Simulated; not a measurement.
The coordinates of a crystal:

```
Al Ru
1.0
     2.84202    0.00000    0.00000
     0.00000    2.84202    0.00000
     0.00000    0.00000    2.84202
Al Ru
1 1
Cartesian
  0.0000 0.0000 0.0000
  1.4210 1.4210 1.4210
```

**Characterise the structure given above.**

It has the composition AlRu. The lattice is primitive cubic and the space group Pm-3m (No. 221). In terms of structure types, this is caesium chloride (CsCl, B2) type. The cell comprises 1 formula unit: 1 Al, 1 Ru. The neighbours of Al are eight Ru in a cubic arrangement at 2.46 Å. Each Ru atom is coordinated by eight Al in a cubic arrangement at 2.46 Å. Some metal-metal contacts may not be counted. The bonds build a three-dimensional framework.

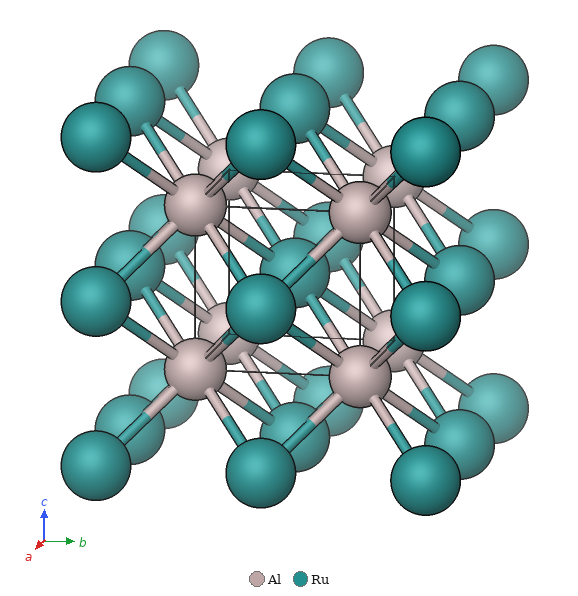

View slightly off an axis, drawn as a ball-and-stick model. Atoms at the boundary of the conventional unit cell (the box) are drawn once for each face, edge or corner they touch. Atoms just outside the outline that bond to atoms inside are added.

The structure comes from a structure as deposited in the Crystallography Open Database. The cell was then strained or its atoms displaced on purpose. An electronic-structure calculation with the program was run on it.

At this level of theory the cell isn't at rest (compressed, at 41 GPa), so its distances can differ from those at equilibrium, the more so the softer the solid.

The PBEsol single point behind this (2 atoms in its input) took 3.4 s (wall time) on one thread of Intel Xeon at 2.7 GHz, with a peak memory of 0.36 GiB. The command was `dft run input.yaml --threads 1 --pin off --max-ram 2560MiB --backend cpu --events-out ev --progress --plain --runs-dir out`. The host was shared with other jobs. The program was a development build.
